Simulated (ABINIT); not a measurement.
## Run report: MnS, phonon calculation (part 3 of 3)

MnS (Fm-3m, 2 atoms in the cell); Kohn-Sham DFT of a periodic cell, LDA, DFT+U, JTH PAW LDA v2.0, spin-polarised (ABINIT 10.8.3); cutoff 707.5 eV, 4×4×4 k-mesh, fermi-dirac of 0.05 eV, collinear spins. The structure derives from an entry of the Crystallography Open Database.

Geometry of the input (Å; fractional positions):
```
0.0000  2.4503  2.4503
2.4503  0.0000  2.4503
2.4503  2.4503  0.0000
Mn 0.0000  0.0000  0.0000
S  0.5000  0.5000  0.5000
```

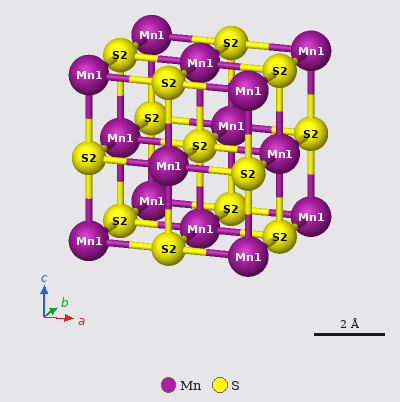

Figure 1. The structure as given in the input (ball-and-stick view of the cell 4 times as large as that of the calculation, set on its symmetry axes, seen slightly off an axis; atoms are numbered from 1 in the order of the input). An atom can appear more than once, as a periodic image.

The program's output, continued
```
 cartesian forces (eV/Angstrom) at end:
    1     -0.00000000000000    -0.00000000000000    -0.00000000000000
    2     -0.00000000000000    -0.00000000000000    -0.00000000000000
 frms,max,avg= 0.0000000E+00 0.0000000E+00   0.000E+00  0.000E+00  0.000E+00 e/A
 length scales=  6.548492079690  6.548492079690  6.548492079690 bohr
              =  3.465312772000  3.465312772000  3.465312772000 angstroms
 Fermi (or HOMO) energy (hartree) =   0.32840   Average Vxc (hartree)=  -0.43126
 Magnetization (Bohr magneton)=  3.12693403E+00
 Total spin up =  1.20634670E+01   Total spin down =  8.93653298E+00
 Eigenvalues (hartree) for nkpt=  10  k points, SPIN UP:
 kpt#   1, nband= 20, wtk=  0.09375, kpt= -0.1250 -0.2500  0.0000 (reduced coord)
  -2.61583   -1.48155   -1.48131   -1.48130   -0.22535    0.13240    0.17455    0.18300
   0.21137    0.24628    0.25577    0.30487    0.34871    0.53731    0.58563    0.59992
   0.65142    0.69330    0.79336    0.85192
      occupation numbers for kpt#   1
   1.00000    1.00000    1.00000    1.00000    1.00000    1.00000    1.00000    1.00000
   1.00000    1.00000    1.00000    1.00000    0.00002    0.00000    0.00000    0.00000
   0.00000    0.00000    0.00000    0.00000
 prteigrs : prtvol=0 or 1, do not print more k-points.

 Eigenvalues (hartree) for nkpt=  10  k points, SPIN DOWN:
 kpt#   1, nband= 20, wtk=  0.09375, kpt= -0.1250 -0.2500  0.0000 (reduced coord)
  -2.50825   -1.37700   -1.37671   -1.37669   -0.21588    0.14867    0.20299    0.21173
   0.30621    0.31863    0.35958    0.37357    0.37386    0.56110    0.61166    0.63937
   0.67666    0.72204    0.81309    0.87288
      occupation numbers for kpt#   1
   1.00000    1.00000    1.00000    1.00000    1.00000    1.00000    1.00000    1.00000
   0.99999    0.99512    0.00000    0.00000    0.00000    0.00000    0.00000    0.00000
   0.00000    0.00000    0.00000    0.00000
 prteigrs : prtvol=0 or 1, do not print more k-points.

--- !EnergyTerms
iteration_state     : {dtset: 1, }
comment             : Components of total free energy in Hartree
kinetic             :  1.72576445123419E+01
hartree             :  2.84311390476641E+01
xc                  : -7.38310445874199E+00
Ewald energy        : -7.51973861926431E+01
psp_core            :  3.39551538270870E+00
local_psp           : -7.56745740698405E+01
PAW spherical_terms : -6.15630462381415E+00
internal            : -1.15327070402325E+02
'-kT*entropy'       : -8.33559537472743E-04
total_energy        : -1.15327903961863E+02
total_energy_eV     : -3.13823213964564E+03
...

--- !EnergyTermsDC
iteration_state     : {dtset: 1, }
comment             : '"Double-counting" decomposition of free energy'
band_energy         : -1.18957897523525E+01
Ewald energy        : -7.51973861926431E+01
psp_core            :  3.39551538270870E+00
xc_dc               : -2.71728084798370E+01
PAW spherical_terms : -4.45660141078925E+00
internal            : -1.15327070452913E+02
'-kT*entropy'       : -8.33559537472743E-04
total_energy_dc     : -1.15327904012451E+02
total_energy_dc_eV  : -3.13823214102221E+03
...

--- !EnergyTermsWithPAWCore
iteration_state     : {dtset: 1, }
comment             : 'Components of total free energy, including PAW core contributions'
Total energy        : -1.55455771818705E+03
Total energy DC     : -1.55455771823764E+03
Total energy (eV)   : -4.23016705112587E+04
Total energy DC (eV): -4.23016705126353E+04
...

 Cartesian components of stress tensor (hartree/bohr^3)
  sigma(1 1)=  3.31392095E-04  sigma(3 2)=  0.00000000E+00
  sigma(2 2)=  3.31392095E-04  sigma(3 1)=  0.00000000E+00
  sigma(3 3)=  3.31392095E-04  sigma(2 1)=  0.00000000E+00

-Cartesian components of stress tensor (GPa)         [Pressure= -9.7499E+00 GPa]
- sigma(1 1)=  9.74989204E+00  sigma(3 2)=  0.00000000E+00
- sigma(2 2)=  9.74989204E+00  sigma(3 1)=  0.00000000E+00
- sigma(3 3)=  9.74989204E+00  sigma(2 1)=  0.00000000E+00

================================================================================
== DATASET  2 ==================================================================

--- !DatasetInfo
iteration_state: {dtset: 2, }
dimensions: {natom: 2, nkpt: 128, mband: 20, nsppol: 2, nspinor: 1, nspden: 2, mpw: 1276, }
cutoff_energies: {ecut:  26.0, pawecutdg:  48.0, }
electrons: {nelect:   2.10000000E+01, charge:   0.00000000E+00, occopt:   3.00000000E+00, tsmear:   1.83747000E-03, }
meta: {optdriver: 1, rfphon: 1, }
...

 mkfilename : getwfk/=0, take file _WFK from output of DATASET   1.

 Exchange-correlation functional for the present dataset will be:
  LDA: Perdew-Wang 92 LSD fit to Ceperley-Alder data - ixc=7
  J.P.Perdew and Y.Wang, PRB 45, 13244 (1992)

 Real(R)+Recip(G) space primitive vectors, cartesian coordinates (Bohr,Bohr^-1):
 R(1)=  0.0000000  4.6304832  4.6304832  G(1)= -0.1079801  0.1079801  0.1079801
 R(2)=  4.6304832  0.0000000  4.6304832  G(2)=  0.1079801 -0.1079801  0.1079801
 R(3)=  4.6304832  4.6304832  0.0000000  G(3)=  0.1079801  0.1079801 -0.1079801
 Unit cell volume ucvol=  1.9856784E+02 bohr^3
 Angles (23,13,12)=  6.00000000E+01  6.00000000E+01  6.00000000E+01 degrees
 setup1 : take into account q-point for computing boxcut.

 Coarse grid specifications (used for wave-functions):

 getcut: wavevector=  0.0000  0.0000  0.0000  ngfft=  32  32  32
         ecut(hartree)=     26.000   => boxcut(ratio)=   2.12891

 Fine grid specifications (used for densities):

 getcut: wavevector=  0.0000  0.0000  0.0000  ngfft=  45  45  45
         ecut(hartree)=     48.000   => boxcut(ratio)=   2.15440
--------------------------------------------------------------------------------

 ******************************************
 DFT+U Method used: AMF
 ******************************************

 ==>  initialize data related to q vector <==

 The list of irreducible perturbations for this q vector is:
    1)    idir= 1    ipert=   1
    2)    idir= 1    ipert=   2

================================================================================

 The perturbation idir=   2  ipert=   1 is
 symmetric of a previously calculated perturbation.
 So, its SCF calculation is not needed.

 The perturbation idir=   3  ipert=   1 is
 symmetric of a previously calculated perturbation.
 So, its SCF calculation is not needed.

 The perturbation idir=   2  ipert=   2 is
 symmetric of a previously calculated perturbation.
 So, its SCF calculation is not needed.

 The perturbation idir=   3  ipert=   2 is
 symmetric of a previously calculated perturbation.
 So, its SCF calculation is not needed.

--------------------------------------------------------------------------------
 Perturbation wavevector (in red.coord.)   0.000000  0.000000  0.000000
 Perturbation : displacement of atom   1   along direction   1
 Found     4 symmetries that leave the perturbation invariant.
 symkpt : the number of k-points, thanks to the symmetries,
 is reduced to    40 .

--------------------------------------------------------------------------------

--------------------------------------------------------------------------------

 dfpt_looppert : total number of electrons, from k and k+q
  fully or partially occupied states are    2.100000E+01 and    2.100000E+01.
 Initialisation of the first-order wave-functions :
  ireadwf=   0

--- !BeginCycle
iteration_state: {dtset: 2, }
solver: {iscf: 7, nstep: 80, nline: 4, wfoptalg: 10, }
tolerances: {tolvrs: 1.00E-07, }
...

     iter   2DEtotal(Ha)        deltaE(Ha) residm    vres2    difmagsph maxmagsph
-ETOT  1   1508.9206141306      7.750E+01 9.962E+00 1.941E+07 1.913E-08 1.913E-08
 ETOT  2   78.419049078145     -1.431E+03 3.582E+00 1.061E+06 2.345E-08 0.000E+00
 ETOT  3   3.8469695682463     -7.457E+01 2.385E-01 2.387E+04 1.348E-08 1.780E-08
 ETOT  4   2.1933616172680     -1.654E+00 1.322E-02 4.737E+02 5.111E-08 3.331E-08
 ETOT  5   2.1618427505186     -3.152E-02 2.906E-04 2.909E+01 1.208E-07 8.749E-08
 ETOT  6   2.1599119832676     -1.931E-03 2.218E-05 4.493E-01 2.973E-07 2.099E-07
 ETOT  7   2.1598419443810     -7.004E-05 1.378E-06 6.983E-02 1.158E-06 9.479E-07
 ETOT  8   2.1598344225056     -7.522E-06 4.577E-07 4.428E-02 5.256E-06 4.308E-06
 ETOT  9   2.1598195268205     -1.490E-05 5.683E-08 6.456E-04 1.521E-05 1.090E-05
 ETOT 10   2.1598195468584      2.004E-08 3.499E-09 2.789E-04 3.401E-05 2.311E-05
 ETOT 11   2.1598194519192     -9.494E-08 1.984E-10 2.131E-05 4.036E-05 1.726E-05
 ETOT 12   2.1598194483804     -3.539E-09 1.474E-11 4.749E-07 1.685E-05 4.009E-07
 ETOT 13   2.1598194483670     -1.342E-11 9.101E-13 6.081E-08 5.552E-06 5.953E-06

 At SCF step   13       vres2   =  6.08E-08 < tolvrs=  1.00E-07 =>converged.
 Integrated electronic and magnetization densities in atomic spheres:
 ------------------------------------------------------------------------------------------------------------
 Radius=ratsph(iatom), smearing ratsm=  0.0000. Diff(up-dn)=approximate z local magnetic moment.
    Atom    Radius    up_density   dn_density  Total(up+dn)  Diff(up-dn)
    1 Mn   2.11192     0.000004    -0.000002      0.000002     0.000006
    2  S   1.90380     0.000000    -0.000000     -0.000000     0.000000
 ------------------------------------------------------------------------------------------------------------
  Sum:                 0.000004    -0.000002      0.000001     0.000006
 Total magnetization (from the atomic spheres):                0.000006
 Total magnetization (exact up - dn):                          0.000007

================================================================================

 ----iterations are completed or convergence reached----

 Mean square residual over all n,k,spin=   21.701E-15; max=  91.006E-14

 2DEtotal=    0.2159819448E+01 Ha. Also 2DEtotal=    0.587716812311E+02 eV
    (2DErelax=   -1.4292634032E+03 Ha. 2DEnonrelax=    1.4314232226E+03 Ha)
    (  non-var. 2DEtotal :    2.1597964279E+00 Ha)

--------------------------------------------------------------------------------
 Perturbation wavevector (in red.coord.)   0.000000  0.000000  0.000000
 Perturbation : displacement of atom   2   along direction   1
 Found     4 symmetries that leave the perturbation invariant.
 symkpt : the number of k-points, thanks to the symmetries,
 is reduced to    40 .

--------------------------------------------------------------------------------

--------------------------------------------------------------------------------

 dfpt_looppert : total number of electrons, from k and k+q
  fully or partially occupied states are    2.100000E+01 and    2.100000E+01.
 Initialisation of the first-order wave-functions :
  ireadwf=   0

--- !BeginCycle
iteration_state: {dtset: 2, }
solver: {iscf: 7, nstep: 80, nline: 4, wfoptalg: 10, }
tolerances: {tolvrs: 1.00E-07, }
...

     iter   2DEtotal(Ha)        deltaE(Ha) residm    vres2    difmagsph maxmagsph
-ETOT  1   67.035321957768     -1.216E+02 4.203E+00 8.164E+05 2.631E-08 2.631E-08
 ETOT  2   3.6205239960504     -6.341E+01 1.506E-01 2.018E+04 2.758E-08 0.000E+00
 ETOT  3   2.4335233953439     -1.187E+00 5.217E-03 8.096E+02 1.084E-08 1.224E-08
 ETOT  4   2.3781524714591     -5.537E-02 7.321E-04 9.324E+00 0.000E+00 0.000E+00
 ETOT  5   2.3775545295551     -5.979E-04 1.294E-05 6.352E-01 1.081E-07 1.154E-07
 ETOT  6   2.3774782613311     -7.627E-05 1.338E-06 4.280E-02 8.413E-08 3.129E-08
 ETOT  7   2.3774724581535     -5.803E-06 8.575E-08 1.075E-02 5.815E-07 6.128E-07
 ETOT  8   2.3774717323049     -7.258E-07 1.650E-08 5.859E-03 1.333E-06 7.200E-07
 ETOT  9   2.3774710678403     -6.645E-07 2.328E-09 1.311E-04 4.573E-06 3.853E-06
 ETOT 10   2.3774710474416     -2.040E-08 2.943E-10 3.149E-05 8.247E-06 4.393E-06
 ETOT 11   2.3774710439371     -3.505E-09 2.831E-11 2.494E-06 1.389E-05 9.494E-06
 ETOT 12   2.3774710435769     -3.602E-10 2.274E-12 1.120E-07 2.187E-06 7.307E-06
 ETOT 13   2.3774710435455     -3.138E-11 1.048E-13 7.710E-09 8.276E-06 1.558E-05

 At SCF step   13       vres2   =  7.71E-09 < tolvrs=  1.00E-07 =>converged.
 Integrated electronic and magnetization densities in atomic spheres:
 ------------------------------------------------------------------------------------------------------------
 Radius=ratsph(iatom), smearing ratsm=  0.0000. Diff(up-dn)=approximate z local magnetic moment.
    Atom    Radius    up_density   dn_density  Total(up+dn)  Diff(up-dn)
    1 Mn   2.11192    -0.000008     0.000007     -0.000001    -0.000016
    2  S   1.90380    -0.000000     0.000000      0.000000    -0.000001
 ------------------------------------------------------------------------------------------------------------
  Sum:                -0.000008     0.000008     -0.000001    -0.000016
 Total magnetization (from the atomic spheres):               -0.000016
 Total magnetization (exact up - dn):                         -0.000018

================================================================================

 ----iterations are completed or convergence reached----

 Mean square residual over all n,k,spin=   50.650E-16; max=  10.482E-14

 2DEtotal=    0.2377471044E+01 Ha. Also 2DEtotal=    0.646942828546E+02 eV
    (2DErelax=   -1.8620914257E+02 Ha. 2DEnonrelax=    1.8858661361E+02 Ha)
    (  non-var. 2DEtotal :    2.3774642042E+00 Ha)

================================================================================

 ---- first-order wavefunction calculations are completed ----

 ==> Compute Derivative Database <==

  Dynamical matrix, in cartesian coordinates,
   if specified in the inputs, asr has been imposed
     j1       j2             matrix element
  dir pert dir pert     real part    imaginary part

   1    1   1    1         0.0487124300         0.0000000000
   1    1   1    2        -0.0487124300         0.0000000000

   2    1   2    1         0.0487124300         0.0000000000
   2    1   2    2        -0.0487124300         0.0000000000

   3    1   3    1         0.0487124300         0.0000000000
   3    1   3    2        -0.0487124300         0.0000000000

   1    2   1    1        -0.0487120599         0.0000000000
   1    2   1    2         0.0487120599         0.0000000000

   2    2   2    1        -0.0487120599         0.0000000000
   2    2   2    2         0.0487120599         0.0000000000

   3    2   3    1        -0.0487120599         0.0000000000
   3    2   3    2         0.0487120599         0.0000000000

  Phonon wavevector (reduced coordinates) :  0.00000  0.00000  0.00000
 Phonon energies in Hartree :
   0.000000E+00  0.000000E+00  0.000000E+00  1.148813E-03  1.148813E-03
   1.148813E-03
 Phonon frequencies in cm-1    :
   0.000000E+00  0.000000E+00  0.000000E+00  2.521354E+02  2.521354E+02
   2.521354E+02

== END DATASET(S) ==============================================================
================================================================================

 -outvars: echo values of variables after computation  --------
            acell      6.5484920797E+00  6.5484920797E+00  6.5484920797E+00 Bohr
           etotal1    -1.1532790401E+02
           etotal2     2.3774710435E+00
            fcart1    -0.0000000000E+00 -0.0000000000E+00 -0.0000000000E+00
                      -0.0000000000E+00 -0.0000000000E+00 -0.0000000000E+00
            fcart2     0.0000000000E+00  0.0000000000E+00  0.0000000000E+00
                       0.0000000000E+00  0.0000000000E+00  0.0000000000E+00
            rprim      0.0000000000E+00  7.0710678120E-01  7.0710678120E-01
                       7.0710678120E-01  0.0000000000E+00  7.0710678120E-01
                       7.0710678120E-01  7.0710678120E-01  0.0000000000E+00
           strten1     3.3139209472E-04  3.3139209472E-04  3.3139209472E-04
                       0.0000000000E+00  0.0000000000E+00  0.0000000000E+00
           strten2     0.0000000000E+00  0.0000000000E+00  0.0000000000E+00
                       0.0000000000E+00  0.0000000000E+00  0.0000000000E+00
           xangst      0.0000000000E+00  0.0000000000E+00  0.0000000000E+00
                       2.4503461601E+00  2.4503461601E+00  2.4503461601E+00
             xred      0.0000000000E+00  0.0000000000E+00  0.0000000000E+00
                       5.0000000000E-01  5.0000000000E-01  5.0000000000E-01
 Calculation completed.
```

Results in brief

- outcome: converged
- space group (tolerance 0.01 Å): Fm-3m (225)
- electrons treated: 21
- free energy: −3138.2321 eV
- Fermi energy: 8.936 eV
- net moment of the cell: 3.13 μB
- pressure: −9.75 GPa
- largest force (length of the vector): under 0.001 eV/Å
- wall time: 3.6 min
- peak memory: 0.33 GiB

Notes

Settings noted for this run: diemixmag set to 1.0. Points of doubt noted for this run: k mesh coarse for metal response. The k-point mesh may be coarse for a cell of this size, so the results may not be converged.

Hardware: one thread of Arm Neoverse V2. The host was shared with other jobs.
